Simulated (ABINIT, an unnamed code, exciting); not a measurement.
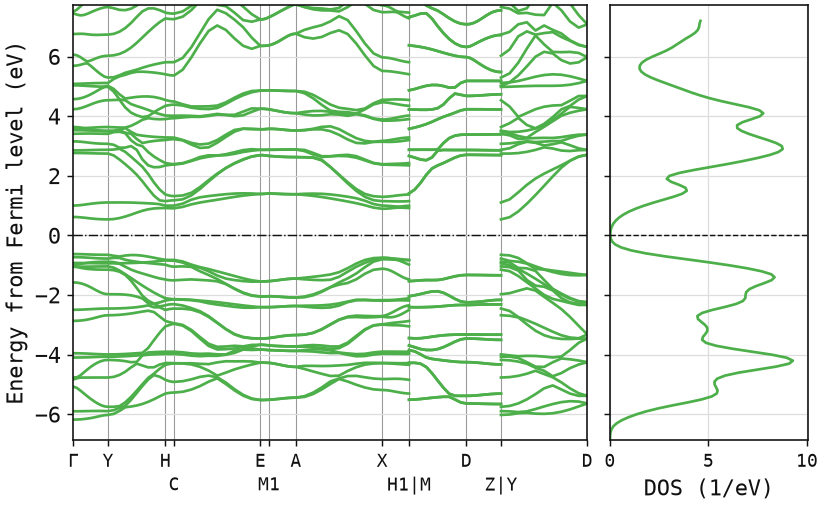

Band structure and density of states. Energies are counted from the Fermi level. The DOS curve is built from the levels of the k mesh with Gaussians 0.55 eV wide, which also blur the band edges; ripples of that width can come from the mesh.

Question: Which of these calculations gave it?
A. rocksalt CdO, space group Fm-3m (No. 225), 2 atoms in the primitive cell (cubic a = 4.699 Å); LDA
B. fluorite-type ZrO₂, space group Fm-3m (No. 225), 3 atoms in the primitive cell (cubic a = 5.090 Å); r2SCAN
C. ZrS₃, space group P2_1/m (No. 11), 8 atoms in the cell (a = 5.18 Å, b = 3.65 Å, c = 9.20 Å, α = 90.00°, β = 97.42°, γ = 90.00°); PBE

Answer: C. A semiconductor. The gap along this path is 1.16 eV, from the valence-band top at Γ to the conduction-band bottom at Y; the smallest direct gap, at Y, is only slightly larger at 1.19 eV. At Γ the lowest conduction band lies only 0.08 eV higher. At Y the top valence band lies only 0.03 eV lower. The top valence level at Γ is a single band, not degenerate (spin aside). The next level lies only 0.10 eV lower. The top valence band spans 0.9 eV and the lowest conduction band 2.2 eV.

Computed with the unnamed code: PBE, unnamed-code NC with PseudoDojo standard (PBE files), no spin polarisation, no spin-orbit coupling, 5×7×3 k mesh, 898 eV cutoff, Fermi-Dirac smearing of 0.05 eV.

LDA, GGA and most meta-GGA functionals understate gaps. The cell comes from a database of computed structures, and whether it is the stable form of this composition wasn't checked. In reduced coordinates of the cell that was run, Y is (0, 0, 0.5), H is (−0.472, 0, 0.608), C is (−0.5, 0, 0.5), E is (−0.5, 0.5, 0.5), M1 is (−0.528, 0.5, 0.392), A is (−0.5, 0.5, 0), X is (−0.5, 0, 0), H1 is (−0.528, 0, 0.392), M is (−0.472, 0.5, 0.608), D is (0, 0.5, 0.5) and Z is (0, 0.5, 0).

Wall times: PBE band structure in the unnamed code (8 atoms), 64 s on 4 threads of Arm Neoverse N1. The hosts were shared, and the unnamed code was a development build.
